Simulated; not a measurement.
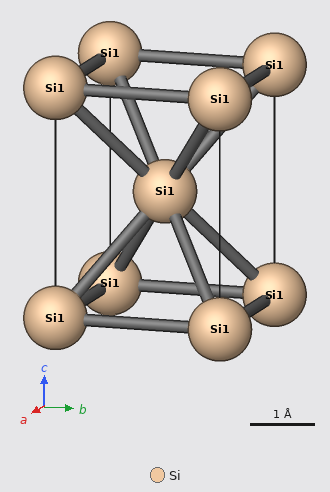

The input geometry (ball-and-stick view of the cell 2 times as large as that of the calculation, set on its symmetry axes, seen slightly off an axis; atoms are numbered from 1 in the order of the input).

**Single-point calculation, with input and output: Si**

Si (I4/mmm, 1 atom in the cell), set up with DFT, PBE, dispersion d3bj, plane waves, PAW.

The structure derives from a Materials Project entry.

Input
```yaml
crystal:
  lattice:
    - [0.0, 1.9265582057, 1.8494958775]
    - [1.9265582057, 0.0, 1.8494958775]
    - [1.9265582057, 1.9265582057, 0.0]
  atoms:
    - { symbol: Si, position: [0.0, 0.0, 0.0] }
basis:
  ecutwfc: 420
kpoints:
  mp_grid: { grid: [30, 30, 30] }
hamiltonian:
  xc: pbe
  dispersion: d3bj
scf:
  occupations: { method: gaussian, width: 0.15 }
  mixing: { algorithm: broyden, beta: 1.5, ndim: 1, preconditioner: none }
  max_iter: 80
output:
  forces: true
  eigenvalues: true
  stress: true
```

Run on 1 thread of Arm Neoverse V2, 24 GiB of memory available, shared host.

Launched with:
```bash
dft run input.yaml --threads 1 --pin off --max-ram 2560MiB --backend cpu --events-out ev --progress --plain --runs-dir out
```

Output
```
Error: invalid value for `scf.mixing.beta`: must be finite and in (0, 1]; got 1.5
```

What the run reported

```tsv
quantity	value
outcome	refused by the program
space group (tolerance 0.01 Å)	I4/mmm (139)
```

Diagnosis

A setting was made wrong on purpose: mixing far too strong (`scf.mixing`). Undamped mixing lets the charge slosh. The program refused the input: “invalid value for `scf.mixing.beta`: must be finite and in (0, 1]; got 1.5”

The run behind this lasted 0.02 s of wall time on one thread of Arm Neoverse V2. The machine was shared with other jobs. The program was a development build.
